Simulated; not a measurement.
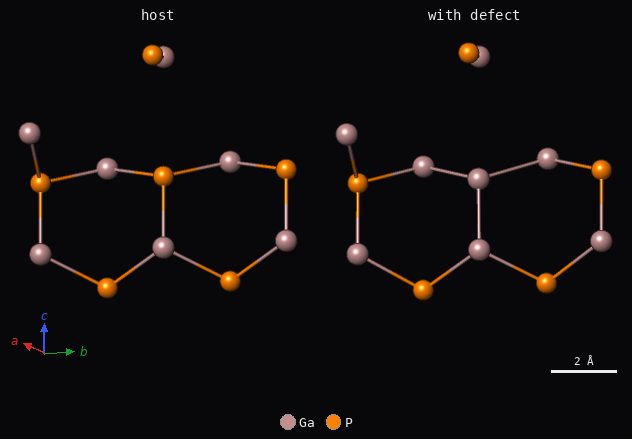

Left: perfect GaP. Right: the same region with one point defect, after relaxing the atoms in a supercell of 36 sites. A ball-and-stick model of the atoms within 4.6 Å of one point, in a slice 3.4 Å thick across the line of sight, seen from a free direction.

Method: DFT PBE, scalar-relativistic, plane waves, PAW. Set-up: plane-wave cutoff 420 eV; k-point mesh 2 × 2 × 2; occupations gaussian; smearing width 0.01 eV; mesh shifted by (0.5, 0.5, 0.5); no spin polarisation. The cell is small and the k-mesh coarse, so the numbers are rough. The axes drawn are those of the host's conventional cell.

Question: What kind of defect was made?

Answer: A phosphorus atom is replaced by gallium.

The charge state of the cell is 0.

Question: What does the relaxation do around it?

Answer: In the host the P atom has 4 Ga at 2.38 to 2.39 Å; the Ga atom ends with 4 Ga at 2.37 to 2.54 Å. Of the host's atoms, a gallium atom moves furthest from its site, by 0.13 Å. The Ga atom itself moves about 0.10 Å from where it was put, the exact value depending on how a shift of the host is counted.

Wall time of the runs with 36 atoms in the input, where recorded: PBE single point, 12 s on 4 threads of Arm Neoverse V1; PBE relaxation, 3.8 min on 4 threads of Arm Neoverse V2. The times give a sense of scale, and aren't a controlled comparison. The machines were shared, and the program was a development build.
